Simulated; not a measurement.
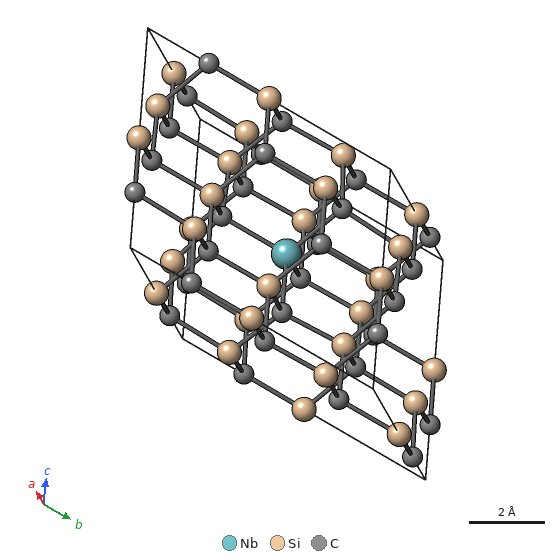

View from a general direction, drawn as a ball-and-stick model. The supercell is drawn as a box. The host is SiC, in a cell of 32 sites, and the cell carries a charge of +1.

Question: What imperfection does the supercell contain?

Answer: Niobium on a silicon site (a substitutional impurity). It is bonded to four C in a tetrahedral arrangement at about 2.0 Å.

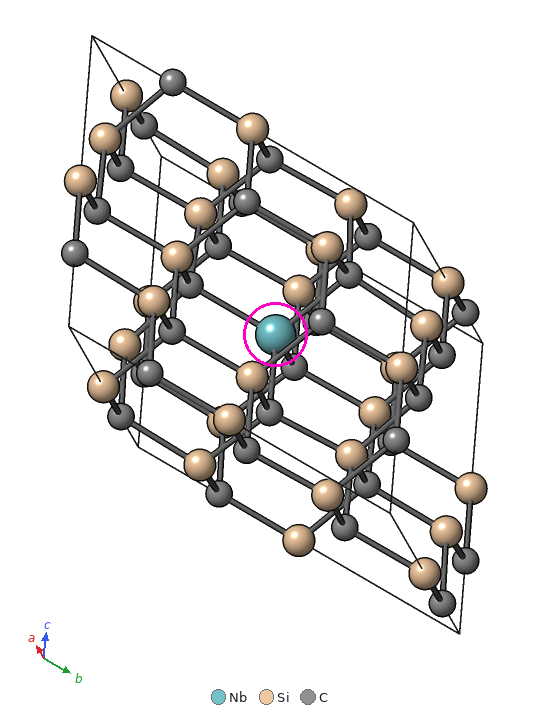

The same cell with a ring at the defect's site.

The atoms were relaxed in the host's cell with DFT PBEsol, scalar-relativistic, plane waves, PAW.

The PBEsol relaxation behind this (32 atoms in its input) needed 10 s (wall time) on 8 threads of Arm Neoverse N1, with a peak memory of 0.7 GiB. The machine was shared, so the time is rough. The program was a development build.
